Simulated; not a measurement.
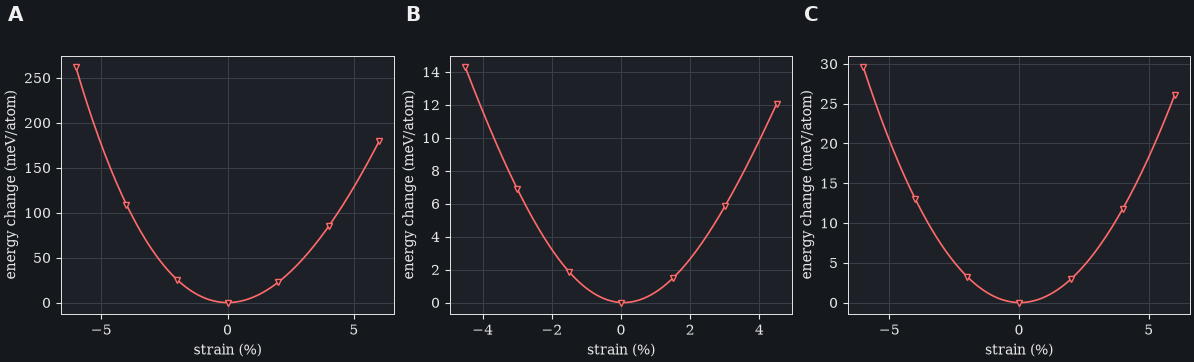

Each panel shows the energy change against strain for one of these solids: Al, Fm-3m (No. 225), 16.2 Å³/atom, strain kind clamped c; AlGaN₂, P3m1 (No. 156), 10.9 Å³/atom, strain kind isotropic; GaAs, F-43m (No. 216), 22.6 Å³/atom, strain kind clamped c.

Calculation: energy, stress and cell of a relaxed crystal along a series of strains, atoms and what the cell freedom names relaxed within the symmetry; stress is positive in compression; plane waves with PAW datasets, Γ-centred k mesh; energies extrapolated to zero smearing. Level: PBEsol, no spin polarisation.

**Which panel belongs to which solid?**

A is AlGaN₂ (energy change from 0 meV/atom to 262 meV/atom); B is Al (energy change from 0.00 meV/atom to 14.27 meV/atom); C is GaAs (energy change from 0.00 meV/atom to 29.55 meV/atom).

For Al, limits of the calculation: given cell holds a small stress on this mesh.

For GaAs, limits of the calculation: a crossing between the sampled k points may be missed; the gap is small or closes, and spin-orbit coupling could change it; narrow smearing for a metal.

Wall time of the runs: PBEsol single point (13 runs, 2 to 4 atoms), 5.1 to 30 s each; PBEsol relaxation (6 runs, 4 atoms), 20 to 28 s each. They ran on one thread of various Arm Neoverse and Intel Xeon processors. The times give a sense of scale, and aren't a controlled comparison. The hosts were shared, so the times are rough. The program was a development build.
